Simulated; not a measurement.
# NbN: what the fields show

The calculation's input:

```
crystal:
  lattice:
    - [0.0, -2.2107715326, -2.2107715326]
    - [-2.2107715326, 0.0, -2.2107715326]
    - [2.2107715326, 2.2107715326, -4.4215430652]
  atoms:
    - { symbol: Nb, position: [0.75, 0.75, 0.75] }
    - { symbol: Nb, position: [0.25, 0.25, 0.25] }
    - { symbol: "N", position: [0.0, 0.0, 0.0] }
    - { symbol: "N", position: [0.5, 0.5, 0.5] }
basis:
  ecutwfc: 420
kpoints:
  mp_grid: { grid: [12, 12, 12] }
hamiltonian:
  xc: pbe
scf:
  occupations: { method: gaussian, width: 0.15 }
output:
  forces: true
  stress: true
  eigenvalues: true
  write_density: true
  write_potential: true
  elf: true
  volumetric_format: npy
```

Launched as:

```sh
dft run input.yaml --threads 1 --pin off --max-ram 2560MiB --backend cpu --events-out ev --progress --plain --runs-dir out
```

Space group Fm-3m.

The calculation used an electronic-structure code, DFT PBE, scalar-relativistic, plane waves, PAW.

Core electrons are frozen (PAW), and the valence fields are smoothed inside the atomic spheres.

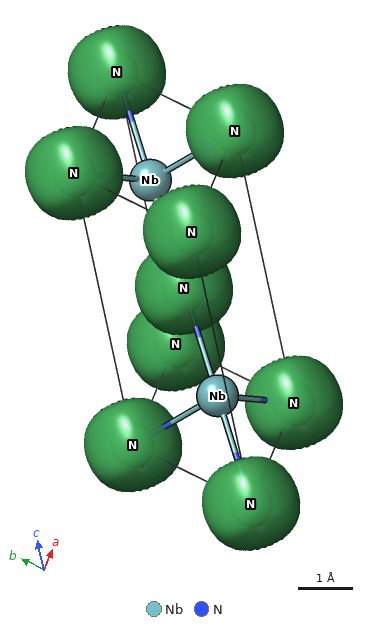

Figure 1. Isosurface of the electron localisation function at 0.65 (green), seen at an oblique angle. Core shells and regions of very low density are left out. Sticks mark near contacts.

Q: Describe the localisation domains.

A: The ELF exceeds this value in two regions wrapped around N (the valence shell of each), counted in one cell of 4 atoms. Any copies at cell faces, edges or corners count once. Along the contacts the grid gives the following. Nb–N (2.21 Å): the ELF peaks at about 0.80 in the valence shell of N, 0.6 Å from its nucleus, and is about 0.15 at the midpoint; no shared electron pair shows on this line.

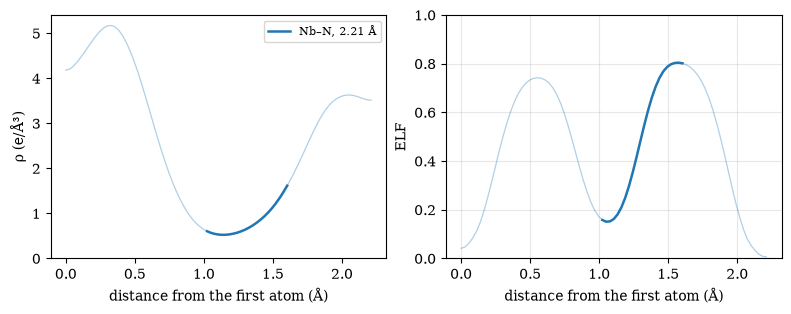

Figure 2. Valence pseudo-density and ELF along straight lines between neighbouring atoms. Thin, pale parts lie inside the atomic spheres.

Q: What can be read from the curves?

A: Nb–N (2.21 Å): the density is about 0.53 e/Å³ at the midpoint; the ELF peaks at about 0.80 in the valence shell of N, 0.6 Å from its nucleus, and is about 0.15 at the midpoint; no shared electron pair shows on this line.

Q: Metal or insulator at this level of theory?

A: It has no gap at the Fermi level in this calculation; for some compounds with open d or f shells that is a failure of the functional, or of the magnetic order tried, and not a property.

Run time: the PBE single point behind this (4 atoms in its input) took 14 s (wall time) on one thread of Arm Neoverse V1, with a peak memory of 0.43 GiB. The host was shared, so the time is rough. The program was a development build.
